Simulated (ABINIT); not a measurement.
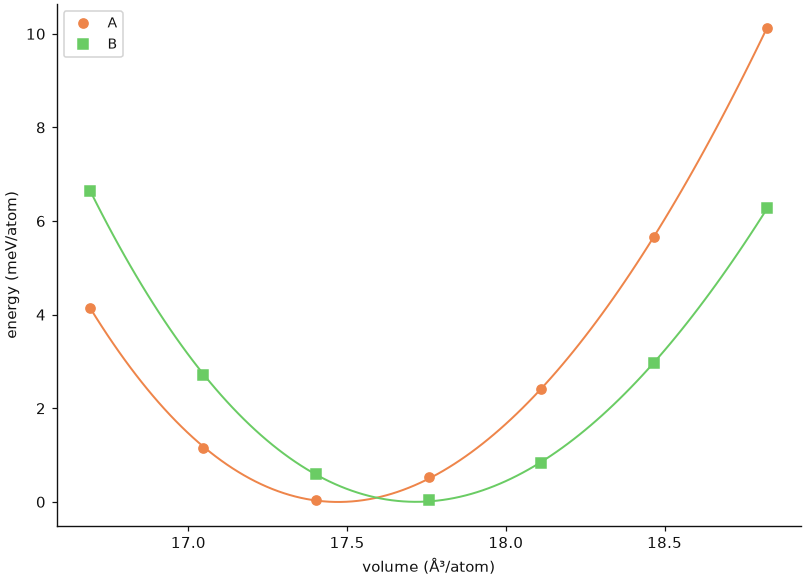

The figure compares two calculations of the energy against volume, each curve from its own zero. The first is for LiHg, space group Pm-3m (No. 221).

The cell holds 2 atoms.

How it was computed, with ABINIT 10.8.3: plane-wave DFT, no spin polarisation; energies at scaled volumes of the given cell, shape and fractions fixed, counted from the fit's minimum, third-order Birch-Murnaghan fit. Level: AM05.

| setting | value |
| --- | --- |
| k mesh | 8×8×8 |
| occupations | Fermi–Dirac |
| smearing width | 0.05 eV |
| potentials | JTH PAW PBE v2.0 |
| wave cutoff | 625.9 eV |
| program settings | ecut fine grid 1224.51 eV |

In the second, the level changes from AM05 to PBEsol.

Which of A and B is the second calculation, and what did the change do?

A. The equilibrium volume falls from 17.72 to 17.47 Å³/atom (−1.4 %) and the bulk modulus rises from 32.3 to 35.2 GPa (+9.0 %).

For both, limits of the calculation: pressures at fixed basis lie under the slope of the energies; spin-orbit coupling left out, heavy elements.

V0 and the bulk modulus come from third-order Birch–Murnaghan fits.

Wall time of the runs with 2 atoms in the input: AM05 equation of state, 2.6 min; PBEsol equation of state, 2.6 min. They ran on one thread of Arm Neoverse V2. Launch command: `abinit run.abi > log 2>&1`. This isn't a like-for-like benchmark. The hosts were shared with other jobs.
